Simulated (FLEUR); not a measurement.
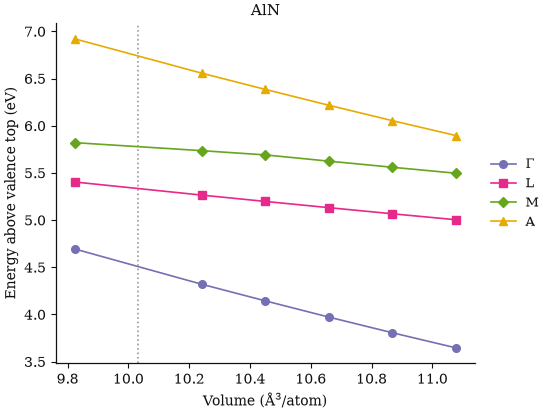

Lowest conduction level at each named k point, counted from the valence-band top at Γ. One run is left out (dotted line).

System: wurtzite AlN, space group P6_3mc (No. 186), 4 atoms in the cell. The cell is scaled at fixed shape and fractional positions. At 10.45 Å³/atom, a = 3.113 Å, c = 4.981 Å (hexagonal axes). FLEUR MaX-R8.1 (later development tree); PBEsol, all-electron, no spin polarisation, no spin-orbit coupling, 10×10×6 k mesh, Fermi-Dirac smearing of 0.05 eV.

```csv
volume,Γ (eV),L (eV),M (eV),A (eV)
9.82 Å³/atom,4.69,5.40,5.82,6.92
10.24 Å³/atom,4.32,5.27,5.74,6.56
10.45 Å³/atom,4.14,5.20,5.69,6.38
10.66 Å³/atom,3.97,5.13,5.62,6.22
10.87 Å³/atom,3.81,5.07,5.56,6.05
11.08 Å³/atom,3.65,5.00,5.50,5.90
```

### Estimate the values at 10.03 Å³/atom.

Fits through the other points against the logarithm of the volume give 4.50 eV at Γ (a straight line), 5.33 eV at L (a straight line), 5.78 eV at M (a parabola) and 6.74 eV at A (a straight line). The run itself gives 4.50, 5.33, 5.78 and 6.74 eV, within 0.01 eV of the estimates.

### Which of these conduction levels is lowest, and does that change?

The lowest is the one at Γ, over the whole range, so among these points the gap stays direct.

### What are the deformation potentials dE/d ln V?

Straight lines against ln V have slopes of −8.7 eV at Γ, −3.3 eV at L, −2.7 eV at M and −8.5 eV at A.

LDA, GGA and most meta-GGA functionals understate gaps.

Wall time of the runs with 4 atoms in the input: PBEsol equation of state (6 runs), 2.7 to 3.3 min each; PBEsol single point, 3.1 min. They ran on 4 MPI ranks of Arm Neoverse V2. Launch command: `inpgen -f crystal.txt -profile fastHighL; mpirun -n 4 fleur_MPI -pe_per_kpt 1`. This isn't a like-for-like benchmark. The hosts were shared, so the times are rough.
